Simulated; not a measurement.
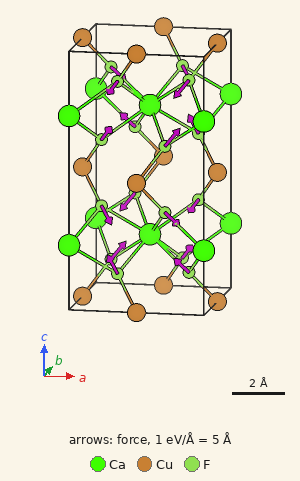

Starting geometry of a crystal of CaCuF4 (set up in I4/mcm) with the computed forces as purple arrows. A ball-and-stick model of the conventional cell (2 times the calculation's cell), seen slightly off an axis. Lengths and directions refer to the drawn axes.

The start goes back to a measured structure.

Level of theory: DFT, PAW plane waves, r2SCAN.

Input
```yaml
crystal:
  lattice:
    - [0.0, 5.391404, 0.0]
    - [5.391404, 0.0, 0.0]
    - [2.695702, 2.695702, -5.173823]
  atoms:
    - { symbol: Ca, position: [0.25, 0.25, 0.5] }
    - { symbol: Ca, position: [0.75, 0.75, 0.5] }
    - { symbol: Cu, position: [0.5, 0.0, 0.0] }
    - { symbol: Cu, position: [0.0, 0.5, 0.0] }
    - { symbol: F, position: [0.8038, 0.3038, 0.7438] }
    - { symbol: F, position: [0.3038, 0.4524, 0.7438] }
    - { symbol: F, position: [0.4524, 0.9524, 0.7438] }
    - { symbol: F, position: [0.9524, 0.8038, 0.7438] }
    - { symbol: F, position: [0.6962, 0.5476, 0.2562] }
    - { symbol: F, position: [0.1962, 0.6962, 0.2562] }
    - { symbol: F, position: [0.0476, 0.1962, 0.2562] }
    - { symbol: F, position: [0.5476, 0.0476, 0.2562] }
  symmetry: { tolerance: 0.0003 }
kpoints:
  mp_grid: { grid: [5, 5, 5], shift: [0, 0, 0] }
magnetization:
  spin_polarized: false
scf:
  occupations: { method: fermi_dirac, width: 0.0358 }
  lower_state_search: "off"
hamiltonian:
  pseudopotentials: { kind: paw }
  xc: r2scan
basis:
  ecutwfc: 500
  fft_grid_basis: typed
relax:
  max_steps: 60
  cell: { p_target: 20.0 }
  f_tol: 0.03
output:
  forces: true
  stress: true
  eigenvalues: true
  bader: true
  populations: true
  elf: true
  write_potential: true
  volumetric_format: npy
  dos:
    e_range: [-12, 8]
    de: 0.05
    projected: { site_lists: { Ca: [Ca], Cu: [Cu], F: [F] } }
  write_density: true
checkpoint:
  read: saved_state
```

Run as
```bash
dft run input.yaml --threads 2 --pin off --max-ram 2560MiB --backend cpu --events-out ev --progress --plain --runs-dir out
```

Is this structure relaxed? If not, where do the atoms go?

It isn't relaxed: the largest force vector, on F atoms, is 0.20 eV/Å. The final displacements follow the starting forces only in part (cosine between the two patterns 0.65). After 6 accepted moves (8 points after the start) the energy has risen by 97.7 meV per atom. With the target pressure of 20 GPa, the enthalpy E + pV changes by −139 meV per atom. Largest force component: 0.13 eV/Å at the start, under 0.0001 eV/Å at the end. The pressure goes from 0.07 to 20.00 GPa. The SCF was repeated twice at an unchanged geometry on a basis and grid sized afresh for the cell, which shifted the energy by 2.5 meV per atom at most. The largest moves relative to the cell, 0.094 Å, are those of 8 atoms (F5, F6, F7, F8 and others). F5 goes roughly along [1 1 0]. Ca and Cu stay in place. Cell: a = b 5.391 → 5.080 Å (−5.8 %), c 10.348 → 9.888 Å (−4.4 %). Volume −15.1 %. Among the contacts that change: Ca1–F10 2.355 → 2.214 Å, Cu3–F10 1.885 → 1.847 Å. Bond angles that change, for instance: F6–Cu4–F8 90.6° → 94.5°, F6–Cu4–F11 89.4° → 85.5°. The space group stays I4/mcm (No. 140).

Run time: the run behind this (12 atoms in its input) needed 3 min of wall time on 2 threads (processor not recorded). The program was a development build.
